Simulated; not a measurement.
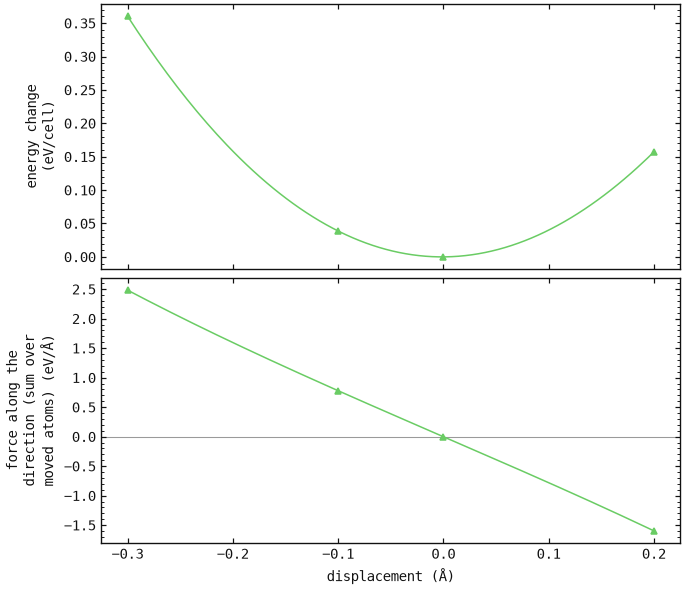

Figure. Energy change and force along the direction (sum over moved atoms) against displacement for Cu, space group Fm-3m (No. 225).

The energy rises on both sides of the starting structure, which is therefore the lowest of these points. The energy change is 0.3605 eV/cell at displacement −0.3 Å and 0.1572 eV/cell at 0.2 Å; the lowest computed point is at displacement 0.0 Å (0.0000 eV/cell). The force along the direction (sum over moved atoms) falls from 2.48 eV/Å at displacement −0.3 Å to −1.60 eV/Å at 0.2 Å, and changes sign near 0.0 Å.

How it was computed, with an electronic-structure code: one atom of a crystal moved along a line, all else fixed, by plane-wave density functional theory with PAW datasets, free energies less that of the undisturbed cell; scalar-relativistic. Level: PBEsol, no spin polarisation.

wave cutoff 420 eV; k mesh 14×14×14; occupations Gaussian; smearing width 0.15 eV; k shift (0, 0, 0) (mesh steps); start relaxed; moved atom 1; direction (0, 0, 1) (Cartesian unit vector).

The given structure:
```yaml
crystal:
  lattice:
    - [-3.56337, 3.56337, 0.00000]
    - [-3.56337, 0.00000, 3.56337]
    - [0.00000, 3.56337, 3.56337]
  atoms:
    - { symbol: Cu, position: [0.00000, 0.00000, 0.00000] }
    - { symbol: Cu, position: [0.50000, 0.00000, 0.00000] }
    - { symbol: Cu, position: [0.00000, 0.50000, 0.00000] }
    - { symbol: Cu, position: [0.00000, 0.00000, 0.50000] }
    - { symbol: Cu, position: [0.50000, 0.50000, 0.00000] }
    - { symbol: Cu, position: [0.50000, 0.00000, 0.50000] }
    - { symbol: Cu, position: [0.00000, 0.50000, 0.50000] }
    - { symbol: Cu, position: [0.50000, 0.50000, 0.50000] }
```

Cost: 4 of the runs behind this (PBEsol single point; inputs of 8 atoms) took 46 to 60 s of wall time each, on 1 to 2 threads of AMD EPYC 9R45 (Zen 5) or Intel Xeon Platinum 8259CL (Skylake/Cascade Lake). Launch command of the longest: `dft run input.yaml --threads 1 --pin off --max-ram 2560MiB --backend cpu --events-out ev --progress --plain --runs-dir out`. The hosts were shared, and the program was a development build.
